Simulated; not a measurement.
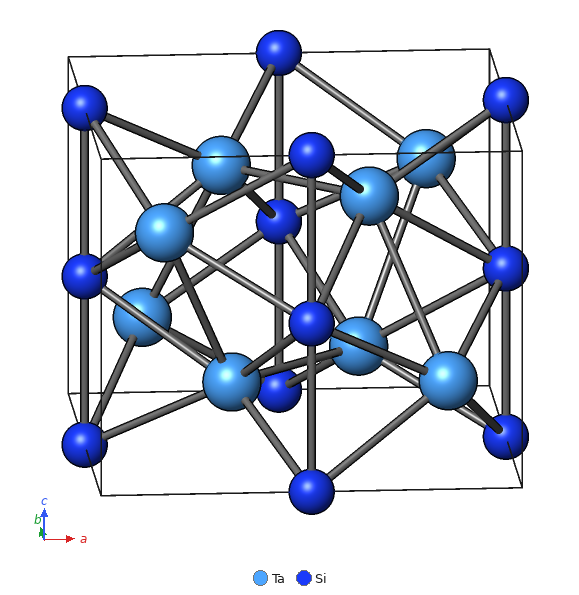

View from a general direction, drawn as a ball-and-stick model. The conventional unit cell is drawn as a box.

What is this?

- Chemical formula Ta$_{2}$Si.
- Space group: I-42m (No. 121). Lattice: body-centred tetragonal.
- Content of the cell: 8 Ta, 4 Si (Z = 4).
- Neighbours within bonding distance: Ta 9 and Si 10. Some metal-metal contacts may not be counted.

It goes back to a structure listed in the Materials Project. The cell was then strained or its atoms displaced on purpose. It was run through an electronic-structure code as a DFT input.

At this level of theory the run's own cell isn't at rest (forces up to 1.8 eV/Å), so its distances can differ from those at equilibrium, the more so the softer the solid.

The PBEsol single point behind this (6 atoms in its input) took 6.5 s of wall time on 2 threads of AMD EPYC 9R45 (Zen 5), with a peak memory of 0.71 GiB. The host was shared, and the program was a development build.
